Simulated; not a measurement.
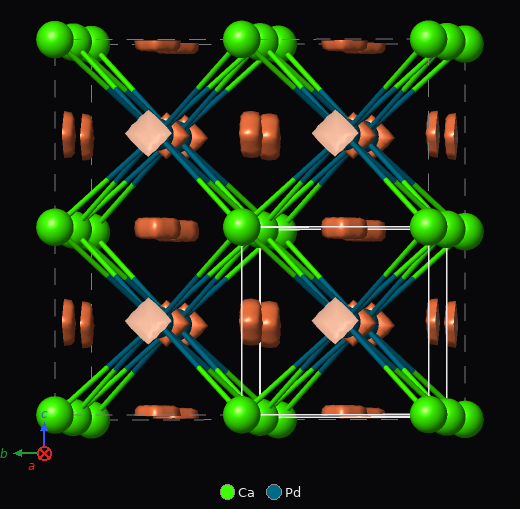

The orange surface encloses the points that the centre of a probe sphere of radius 0.20 Å can occupy in CaPd in space group Pm-3m, computed on a grid of about 0.15 Å (2×2×2 cells shown, view from a free direction; pale faces close the region where the box cuts it).

Atoms are hard spheres with metallic radii: Ca 1.97 Å, Pd 1.37 Å.

Source of the atomic positions: the geometry relaxed with DFT PBE, scalar-relativistic, plane waves, PAW.

```xyz
2
Lattice="3.5377 0.0000 0.0000 0.0000 3.5377 0.0000 0.0000 0.0000 3.5377" Properties=species:S:1:pos:R:3 pbc="T T T"
Ca    0.0000    0.0000    0.0000
Pd    1.7688    1.7688    1.7688
```

Do these regions connect?

Answer. They are isolated pockets that do not connect across cells.

What share of the cell can the probe's centre reach?

Answer. About 1.5 % of the volume (0.66 Å³ of 44.3 Å³).

Give the largest included and the largest free sphere.

Answer. The largest sphere that fits anywhere has a diameter of 0.82 Å; the largest that can travel through the crystal, about 0.2 Å.

How does the connectivity change as the probe shrinks?

Answer. Below a radius of about 0.09 Å the space forms a three-dimensional network. These are grid estimates, good to about 0.05 Å.

Run time: a run of the PBE cell relaxation behind this (2 atoms in its input) took 7 s on 2 threads of Intel Xeon Platinum 8259CL (Skylake/Cascade Lake). Command: `dft run input.yaml --threads 2 --pin off --max-ram 5120MiB --backend cpu --events-out ev --progress --plain --runs-dir out`. The host was shared with other jobs. The program was a development build.
